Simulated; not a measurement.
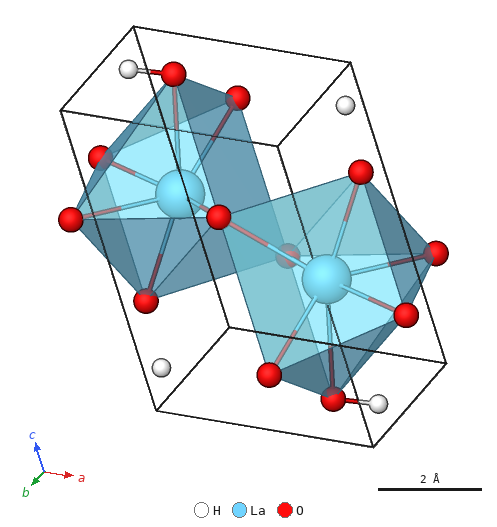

Polyhedral representation of a periodic structure, projected from a general direction. Thin lines show the simulation cell, with boundary atoms drawn in all their periodic places. A few atoms beyond the faces are included.

Input
```yaml
crystal:
  lattice:
    - [4.545965068, 0.0, -0.0111740242]
    - [0.0, 4.0110805605, 0.0]
    - [-1.9886958178, 0.0, 6.2047066175]
  atoms:
    - { symbol: H, position: [0.0297292839, 0.25, 0.9302109344] }
    - { symbol: H, position: [0.9702707161, 0.75, 0.0697890656] }
    - { symbol: La, position: [0.3304113545, 0.75, 0.6905292826] }
    - { symbol: La, position: [0.6695886455, 0.25, 0.3094707174] }
    - { symbol: O, position: [0.2410067028, 0.25, 0.4634908501] }
    - { symbol: O, position: [0.7589932972, 0.75, 0.5365091499] }
    - { symbol: O, position: [0.2416429015, 0.25, 0.9391180242] }
    - { symbol: O, position: [0.7583570985, 0.75, 0.0608819758] }
basis:
  ecutwfc: 420
kpoints:
  mp_grid: { grid: [4, 4, 4] }
hamiltonian:
  xc: pbe
scf:
  occupations: { method: fixed }
output: {}
phonons:
  method: dfpt
  dielectric: true
  rigid_motions: translations
```
Run as:
```sh
dft run input.yaml --threads 8 --pin off --max-ram 14336MiB --backend cpu --events-out ev --progress --plain --runs-dir out
```

Calculation details: DFT PBE, scalar-relativistic, plane waves, PAW; a cutoff energy of 420 eV, a 4×4×4 grid in reciprocal space, no spin polarisation.

Question: How large a gap does the method give, if there is one?

Answer: An insulator at this level, with a gap of 3.89 eV on the k-mesh (the true edges may lie between mesh points, so the gap can be somewhat smaller).

Question: State the electronic part of the dielectric constant.

Answer: ε∞ averages 3.8.

It goes back to a structure listed in the Materials Project. Earlier steps of the study, as a rule a relaxation of our own, may have changed the cell and positions, so they can lie some per cent off the listed ones. An electronic-structure calculation with the program was run on it.

Timing: the PBE phonon run behind this needed 30 s of wall time on 8 threads of Intel Xeon 6975P-C (Granite Rapids), with a peak memory of 1.1 GiB. The host was shared, and the program was a development build.
